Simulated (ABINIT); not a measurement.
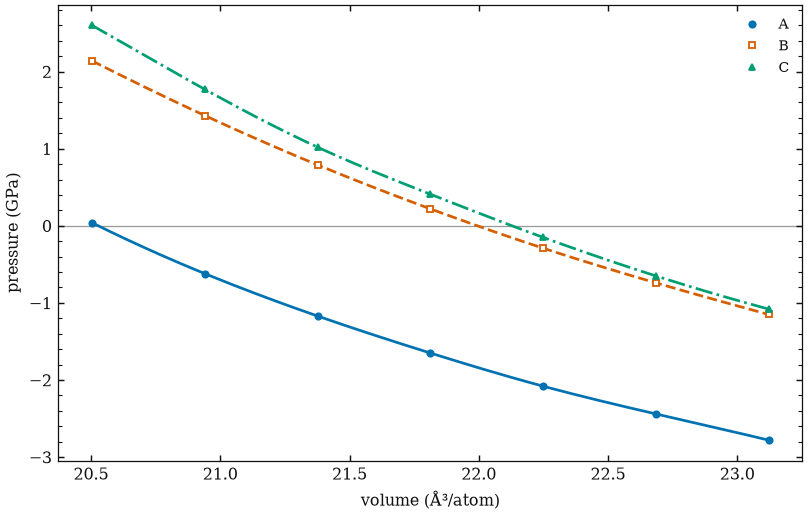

The picture above shows the pressure against volume, with one curve for each functional, for NaCl (space group Fm-3m). The labels are replaced by letters. In alphabetical order the cases are: LDA; PBEsol; r2SCAN.

How it was computed, with ABINIT 10.8.3: plane-wave DFT, no spin polarisation; energies at scaled volumes of the given cell, shape and fractions fixed, counted from the fit's minimum, third-order Birch-Murnaghan fit. All runs: no spin polarisation.

- k mesh: 8×8×8
- occupations: Fermi–Dirac
- smearing width: 0.05 eV

Which letter stands for which functional?

A: LDA; B: PBEsol; C: r2SCAN.

Note: the fit and the printed pressures may not fully agree, or the minimum may lie near the end of the range (LDA); pressures at fixed basis lie under the slope of the energies.

Time and hardware: 3 timed runs behind this (inputs of 2 atoms) needed 45 s to 3 min of wall time each, on 4 MPI ranks of AMD EPYC 9R45 (Zen 5) or Intel Xeon Platinum 8488C (Sapphire Rapids). The hosts were shared with other jobs.
